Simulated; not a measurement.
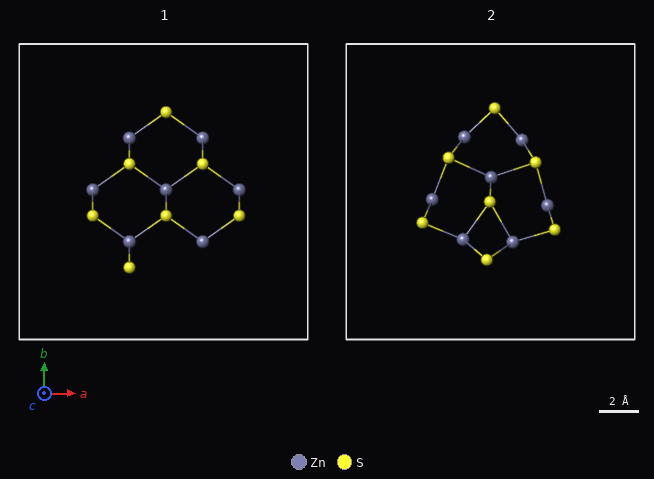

Two geometries of a wire of composition ZnS, drawn at one scale. One is the start of a relaxation, the other its converged end. Style: ball-and-stick. Shown: the 2 repeat of the cell, with the vacuum cut short, along the c axis.

Level of theory: DFT PBEsol, scalar-relativistic, plane waves, PAW. Settings: plane-wave cutoff 420 eV; k-point mesh 1 × 1 × 9; occupations gaussian; smearing width 0.05 eV; collinear spin; cell relaxed at fixed a, b, alpha, beta, gamma; force threshold 0.02 eV/Å; at most 45 steps.

Question: Which of the two is the end point?

Answer: Structure 2 is the relaxed one. Case: wire along [1 1 0], 14 atoms a period. An S atom moves most relative to the centre of the atoms: 1.62 Å. By element the largest moves are S 1.62 Å, Zn 1.27 Å. Along the periodic axis the drawn cell goes c 7.574 → 7.411 Å (−2.1 %). Some distances before and after: S–Zn 4.441 → 2.462 Å, S–Zn 2.319 → 2.159 Å, S–Zn 2.319 → 2.462 Å, S–Zn 2.319 → 2.424 Å. New near contacts form, among them: S–Zn (4.44 → 2.46 Å). Among the angles between lasting bonds that change: Zn–S–Zn 109.5° → 65.0°, S–Zn–S 109.5° → 136.9°, Zn–S–Zn 109.5° → 82.5°. Over 14 accepted moves (16 points after the start) the energy falls by 4.328 eV per cell of the calculation. The largest force component goes from 2.1 to 0.0096 eV/Å. The line search rejected the trial step at point 12 of the run, counted from 0. The SCF was repeated once at an unchanged geometry on a basis and grid sized afresh for the cell, which shifted the energy by 2.1 meV per cell of the calculation at most. The program noted that the starting moments weren't kept.

The PBEsol cell relaxation behind this (14 atoms in its input) took 12 min of wall time on 4 threads of Intel Xeon Platinum 8259CL (Skylake/Cascade Lake), with a peak memory of 2.5 GiB. Command: `dft run input.yaml --threads 4 --pin off --max-ram 11264MiB --backend cpu --events-out ev --progress --plain --runs-dir out`. The host was shared, and the program was a development build.
